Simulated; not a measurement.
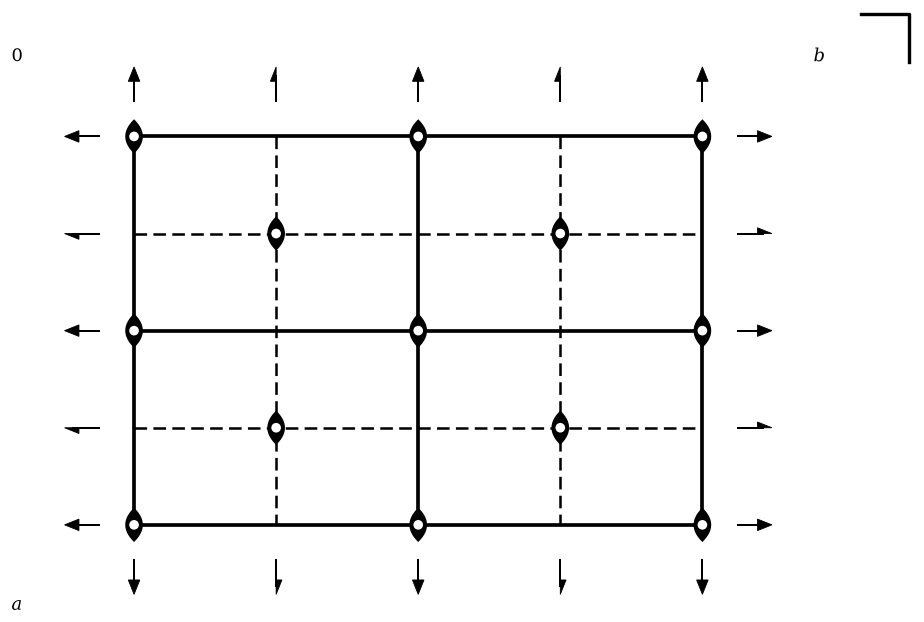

Symmetry elements of a space group, projected down c, computed from the operations of a computed or model structure of composition TiMo.

Graphical symbols as in the International Tables (origin upper left, heights as fractions; handed screw axes are marked by their printed symbols).

Identify the space group.

Answer. Cmmm (No. 65); C-centred orthorhombic, point group mmm, 16 general positions a cell.

List the elements shown.

Answer. 2 axes along c at (0, 0), (0, 1/2), (1/4, 1/4), (1/4, 3/4), (1/2, 0), (1/2, 1/2), (3/4, 1/4), (3/4, 3/4); inversion centres at (0, 0), (0, 1/2), (1/4, 1/4), (1/4, 3/4), (1/2, 0), (1/2, 1/2), (3/4, 1/4), (3/4, 3/4); mirror planes normal to a, at x = 0, 1/2; b glide planes normal to a, at x = 1/4, 3/4; mirror planes normal to b, at y = 0, 1/2; a glide planes normal to b, at y = 1/4, 3/4; a mirror plane normal to c at height 0; 2 axes along a at height 0; 2 axes along b at height 0; 2₁ axes along a at height 0; 2₁ axes along b at height 0. Heights repeat every half period; positions are (a, b) fractions, modulo 1.

Timing: the r2SCAN fixed-volume relaxation behind this (2 atoms in its input) took 47 s of wall time on one thread (processor not recorded). The program was a development build.
